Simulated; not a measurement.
# Mending a single-point calculation on LiNbO$_{3}$

System: LiNbO$_{3}$ (P1, 10 atoms in the cell, total charge +10).
Method of the first run: DFT, PBE, plane waves, PAW, no spin polarisation.

The structure derives from an entry of the Crystallography Open Database. Some settings of this run were made unusual or wrong on purpose. Text and figures count atoms from 1; the logs count them from 0 in places.

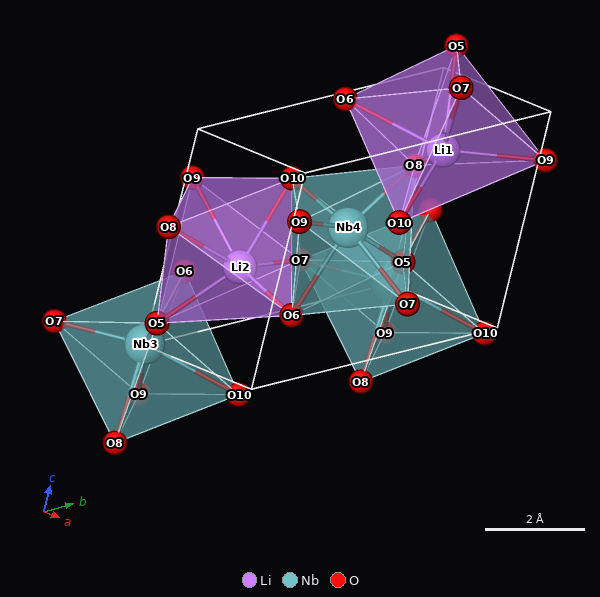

Figure 1. The structure (polyhedral view of the reduced cell, seen slightly off an axis; polyhedra are completed across the faces of the cell; atoms are numbered from 1 in the order of the input). An atom can appear more than once, as a periodic image.

**Input, the first run**
```yaml
crystal:
  lattice:
    - [2.5948427099, 1.4981331371, 4.6721811297]
    - [-2.5948427099, 1.4981331371, 4.6721811297]
    - [0.0, -2.9962662741, 4.6721811297]
  atoms:
    - { symbol: Li, position: [0.2816289705, 0.2816289705, 0.2816289705] }
    - { symbol: Li, position: [0.7816289705, 0.7816289705, 0.7816289705] }
    - { symbol: Nb, position: [0.004805347, 0.0146509172, -0.0106975362] }
    - { symbol: Nb, position: [0.504805347, 0.5146509172, 0.4893024638] }
    - { symbol: O, position: [0.1105883052, 0.357966267, 0.7210657481] }
    - { symbol: O, position: [0.7210657481, 0.1105883052, 0.357966267] }
    - { symbol: O, position: [0.357966267, 0.7210657481, 0.1105883052] }
    - { symbol: O, position: [0.2210657481, 0.857966267, 0.6105883052] }
    - { symbol: O, position: [0.857966267, 0.6105883052, 0.2210657481] }
    - { symbol: O, position: [0.6105883052, 0.2210657481, 0.857966267] }
basis:
  ecutwfc: 420
kpoints:
  mp_grid: { grid: [6, 6, 6] }
hamiltonian:
  xc: pbe
scf:
  occupations: { method: gaussian, width: 0.05 }
  max_iter: 75
output:
  forces: true
  eigenvalues: true
  stress: true
total_charge: 10
```

Launched with:
```bash
dft run input.yaml --threads 2 --pin off --max-ram 5120MiB --backend cpu --events-out ev --progress --plain --runs-dir out
```

Hardware: 2 threads of Intel Xeon @ 2.50GHz (Skylake/Cascade Lake), 189 GiB of memory available, shared host.

**Output, shortened to warnings, some set-up lines, iterations and results (the first run)**
```
Basis set: ecut = 420 eV, 2139 PW (Γ), exchange–correlation on 80×80×80 points (8 copies of the dense FFT grid, shifted against one another)
Symmetry: 1 space group operations
k-points: 112 of 216 (time reversal used)
Initial density: superposition of atomic densities (neutral atoms scaled as one to the charged cell's electrons: chi_scale 0, normalization atom), corrected by the library's trained network
[...]
SCF iter   1: F=—  HF=-13001.418413 eV  |F-HF|=—  |Δ(HF+E_count)|=         —  Δρ=2.66e-1  dr2=1.05e2  ethr=1.77e-3  ⟨swp⟩=6.0  Hψ=17722  notcnv=0
SCF iter   2: F=—  HF=-12984.143040 eV  |F-HF|=—  |Δ(HF+E_count)|=    1.73e1  Δρ=1.99e-1  dr2=4.10e1  ethr=1.77e-3  ⟨swp⟩=4.8  Hψ=13766  notcnv=0  defer=350
SCF iter   3: F=—  HF=-12980.897592 eV  |F-HF|=—  |Δ(HF+E_count)|=    3.25e0  Δρ=8.03e-2  dr2=4.72e0  ethr=1.77e-3  ⟨swp⟩=4.7  Hψ=10079  notcnv=0  defer=256
SCF iter   4: F=—  HF=-12980.714380 eV  |F-HF|=—  |Δ(HF+E_count)|=   1.83e-1  Δρ=4.69e-2  dr2=1.53e0  ethr=1.77e-3  ⟨swp⟩=3.6  Hψ=8461  notcnv=0  defer=256
SCF iter   5: F=—  HF=-12980.664366 eV  |F-HF|=—  |Δ(HF+E_count)|=   5.00e-2  Δρ=2.42e-2  dr2=3.97e-1  ethr=1.77e-3  ⟨swp⟩=2.4  Hψ=5035  notcnv=0  defer=259
[... 6 lines ...]
SCF iter  12: F=—  HF=-12980.645958 eV  |F-HF|=—  |Δ(HF+E_count)|=   1.87e-6  Δρ=5.95e-5  dr2=4.08e-6  ethr=2.82e-8  ⟨swp⟩=1.7  Hψ=4573  notcnv=0  defer=260
SCF iter  13: F=—  HF=-12980.645959 eV  |F-HF|=—  |Δ(HF+E_count)|=   2.41e-7  Δρ=3.50e-5  dr2=1.23e-6  ethr=7.03e-9  ⟨swp⟩=1.1  Hψ=4216  notcnv=0  defer=260
SCF iter  14: F=—  HF=-12980.645959 eV  |F-HF|=—  |Δ(HF+E_count)|=   2.30e-8  Δρ=1.62e-5  dr2=2.82e-7  ethr=2.11e-9  ⟨swp⟩=1.0  Hψ=4108  notcnv=0  defer=260
SCF iter  15: F=-12980.645959 eV  HF=-12980.645959 eV  |F-HF|=6.00e-8  |Δ(HF+E_count)|=   2.37e-8  Δρ=9.29e-6  dr2=7.85e-8  ethr=1.72e-10  ⟨swp⟩=10.9  Hψ=18554  notcnv=0
SCF 1 converged in 15 iterations: F = -12980.645959 eV  dr2 = 7.85e-8
SCF converged after 15 iterations
Free energy (F): -12980.645959 eV
Harris-Foulkes:  -12980.645959 eV  (|F-HF|=6.00e-8)
Internal energy: -12980.620689 eV  (E = F + TS)
E sigma→0 (E₀):  -12980.633324 eV
Entropy (-TS):   -0.025269 eV (-2.527 meV/atom)
Fermi energy:    3.214137 eV
--- Per-component energies (eV) ---
  E_band       = -716.103993
  E_kinetic    = 1679.875115
  E_local      = -4152.296543  (includes V_loc(G=0)·N_el)
  E_nonlocal   = 423.444388
  E_hartree    = 1312.096545
  E_xc         = -709.364978
  E_vxc        = -878.559023  (∫ρ·V_xc dr)
  E_paw        = -7102.284756  (= ΣΔE_a)
  E_vpaw       = -412.774690  (= ΣTr[D̂ρ^β])
  E_aug_tail   = 0.012383  (compensation charges beyond the density's cutoff)
  E_ewald      = -4432.102844
  E_smearing   = -0.025269  (= −TS)
  E_closure    = 0.000000  (closes the sum)
  E_deformation_potential = 170.826607  (in the stress; not in F)
  Σ components = -12980.645959   (vs F -12980.645959, Δ=0.00e0)
--- Forces (eV/Å), atoms counted from 1 ---
  atom   1  Li    -0.12601250     0.09395206    -0.90265744
  atom   2  Li     0.02599480     0.15060523    -0.90330097
  atom   3  Nb     0.80287501    -1.61010377    -3.66990519
  atom   4  Nb     0.40777044    -1.59093523    -3.65524046
  atom   5  O     -1.91491462     4.44386766     2.25943388
  atom   6  O     -1.65263807    -2.52606602     1.22063026
  atom   7  O      2.84749789    -0.36946996     1.08785705
  atom   8  O     -3.70991873    -0.55792917     1.60138235
  atom   9  O      1.91577468     4.03820868     2.04061608
  atom  10  O      1.40361941    -2.07213618     0.92122974
  max |Σ_I F_I| component: 4.83e-5 eV/Å
--- Stress (GPa, compression-positive) ---
       77.024664       0.803010      -1.105477
        0.803009      81.182483       2.934269
       -1.105479       2.934266      65.419496
  P = ⅓ Tr σ = 74.5422 GPa (745.422 kbar)
```

Q: What went wrong, and how is the input to be mended?

A: The input was spoiled on purpose: a charge that the system can't hold (`total_charge`). So large a charge makes the cell unphysical, and its energy depends on the uniform background. The program still converged; that alone doesn't make its numbers results for the intended system. The cell is charged and computed with a neutralising background, so its energy and pressure depend on the cell and aren't those of a real crystal.

A run of the same system that converges differs from this input as follows (lines with − go, lines with + come):
```diff
-  max_iter: 75
-total_charge: 10
```

**Output, shortened to warnings, some set-up lines, iterations and results (the second run)**
```
Basis set: ecut = 420 eV, 2139 PW (Γ), exchange–correlation on 80×80×80 points (8 copies of the dense FFT grid, shifted against one another)
Symmetry: 1 space group operations
k-points: 112 of 216 (time reversal used)
Initial density: superposition of atomic densities (neutral atoms: chi_scale 0, normalization atom), corrected by the library's trained network
[...]
SCF iter   1: F=—  HF=-12929.382799 eV  |F-HF|=—  |Δ(HF+E_count)|=         —  Δρ=1.79e-3  dr2=1.37e-3  ethr=1.77e-3  ⟨swp⟩=6.3  Hψ=20380  notcnv=0
SCF iter   2: F=—  HF=-12929.384283 eV  |F-HF|=—  |Δ(HF+E_count)|=   1.48e-3  Δρ=9.72e-4  dr2=3.86e-4  ethr=2.01e-6  ⟨swp⟩=2.0  Hψ=8461  notcnv=0  defer=3
SCF iter   3: F=—  HF=-12929.384900 eV  |F-HF|=—  |Δ(HF+E_count)|=   6.17e-4  Δρ=4.46e-4  dr2=1.20e-4  ethr=5.68e-7  ⟨swp⟩=2.0  Hψ=6459  notcnv=0
SCF iter   4: F=—  HF=-12929.385046 eV  |F-HF|=—  |Δ(HF+E_count)|=   1.46e-4  Δρ=7.78e-5  dr2=8.31e-6  ethr=1.76e-7  ⟨swp⟩=2.0  Hψ=6472  notcnv=0
SCF iter   5: F=—  HF=-12929.385046 eV  |F-HF|=—  |Δ(HF+E_count)|=   5.09e-7  Δρ=4.59e-5  dr2=2.28e-6  ethr=1.22e-8  ⟨swp⟩=2.0  Hψ=6593  notcnv=0
SCF iter   6: F=—  HF=-12929.385047 eV  |F-HF|=—  |Δ(HF+E_count)|=   1.01e-6  Δρ=3.79e-5  dr2=1.49e-6  ethr=3.35e-9  ⟨swp⟩=2.0  Hψ=7160  notcnv=0
SCF iter   7: F=-12929.385047 eV  HF=-12929.385047 eV  |F-HF|=5.70e-8  |Δ(HF+E_count)|=   1.40e-7  Δρ=7.47e-6  dr2=6.05e-8  ethr=1.47e-10  ⟨swp⟩=6.9  Hψ=20657  notcnv=0
SCF 1 converged in 7 iterations: F = -12929.385047 eV  dr2 = 6.05e-8
SCF converged after 7 iterations
Free energy (F): -12929.385047 eV
Harris-Foulkes:  -12929.385047 eV  (|F-HF|=5.70e-8)
Internal energy: -12929.385047 eV  (E = F + TS)
E sigma→0 (E₀):  -12929.385047 eV
Fermi energy:    8.763695 eV
--- Per-component energies (eV) ---
  E_band       = -543.418038
  E_kinetic    = 1884.781607
  E_local      = -4355.600031  (includes V_loc(G=0)·N_el)
  E_nonlocal   = 450.786023
  E_hartree    = 1474.207199
  E_xc         = -817.356478
  E_vxc        = -1020.810936  (∫ρ·V_xc dr)
  E_paw        = -7134.115266  (= ΣΔE_a)
  E_vpaw       = -451.003190  (= ΣTr[D̂ρ^β])
  E_aug_tail   = 0.014742  (compensation charges beyond the density's cutoff)
  E_ewald      = -4432.102844
  E_smearing   = -0.000000  (= −TS)
  E_closure    = -0.000000  (closes the sum)
  Σ components = -12929.385047   (vs F -12929.385047, Δ=0.00e0)
--- Forces (eV/Å), atoms counted from 1 ---
  atom   1  Li     0.04417845     0.18586375     0.04102169
  atom   2  Li    -0.15539645     0.10572487     0.04154414
  atom   3  Nb    -0.04957677    -1.51859940    -0.65032512
  atom   4  Nb     0.89837619    -0.80616503    -0.63072746
  atom   5  O     -0.46754185     0.88232437     0.53855566
  atom   6  O      0.08065144     0.26392283    -0.04588624
  atom   7  O      0.03944087     0.02780449     0.11503636
  atom   8  O     -0.52252721     0.01433871     0.32717053
  atom   9  O      0.26387642     0.51010840     0.31541980
  atom  10  O     -0.13148465     0.33469685    -0.05169342
  max |Σ_I F_I| component: 1.16e-4 eV/Å
--- Stress (GPa, compression-positive) ---
        0.581457       0.312346      -1.497456
        0.312346       3.200039       3.700151
       -1.497456       3.700150       1.219695
  P = ⅓ Tr σ = 1.6671 GPa (16.671 kbar)
```

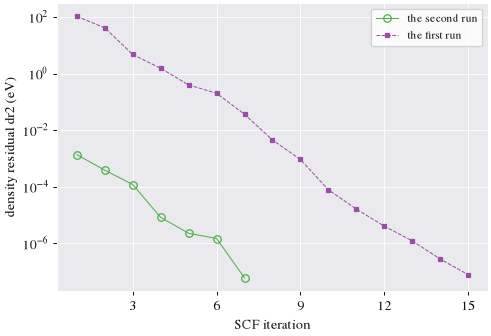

Figure 2. Convergence of the two runs: density residual dr2 against the SCF iteration. The second run takes 7 iterations in all, and the first run takes 15.

**The two runs side by side**

| quantity | the first run | the second run |
| --- | --- | --- |
| outcome | converged | converged |
| free energy per atom (eV) | −1298.0646 | −1292.9385 |
| energy per atom, smearing taken to zero (eV) | −1298.0633 | −1292.9385 |
| gap on the mesh (eV) | 0.00 | 3.60 |
| pressure (GPa) | 74.54 | 1.67 |
| largest force (eV/Å) | 5.340 | 1.653 |
| SCF iterations | 15 | 7 |
| irreducible k-points | 112 | 112 |
| plane waves at Γ | 2139 | 2139 |
| wall time (shared host) | 79 s | 46 s |

The total energies belong to different systems, so their difference says nothing on which is more stable or more accurate. A gap of 3.60 eV opens on the mesh, where the first run has none. The pressure goes from 74.54 to 1.67 GPa. The largest force goes from 5.340 to 1.653 eV/Å. A charged cell is computed with a uniform neutralising background, so its energy and pressure depend on the cell and aren't those of a real crystal. The SCF takes 7 iterations against 15. On the same kind of shared host the second run took about 0.57 times as long.
